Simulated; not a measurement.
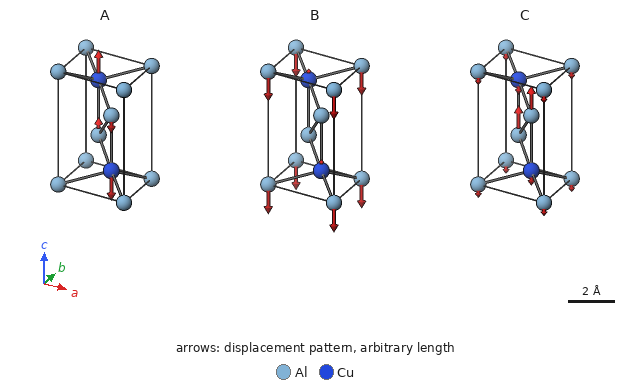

Modes of crystalline Al₃Cu₂ at 1.02 times its rest volume, space group P-3m1 (No. 164), at the zone centre. The red arrows are the displacements of the atoms (eigenvector over the root of the mass), of arbitrary overall length and sign. Style: ball-and-stick. Shown: the cell of the calculation, slightly off an axis.

The calculation used DFT PBE, scalar-relativistic, plane waves, PAW.

The frequencies depend somewhat on the k-mesh and the smearing.

Question: Which are infrared-active and which Raman-active?

Answer: A is A₁g, Raman-active by symmetry (139 cm⁻¹). B is A₂u, infrared-active by symmetry (168 cm⁻¹). C is A₂u, infrared-active by symmetry (296 cm⁻¹). The crystal has a centre of inversion, so no mode is both. In a metal the free carriers screen the infrared response.

Time and hardware: the PBE phonon run behind this took 5.1 min of wall time on 2 threads of Arm Neoverse V1, with a peak memory of 2.4 GiB. The host was shared, and the program was a development build.
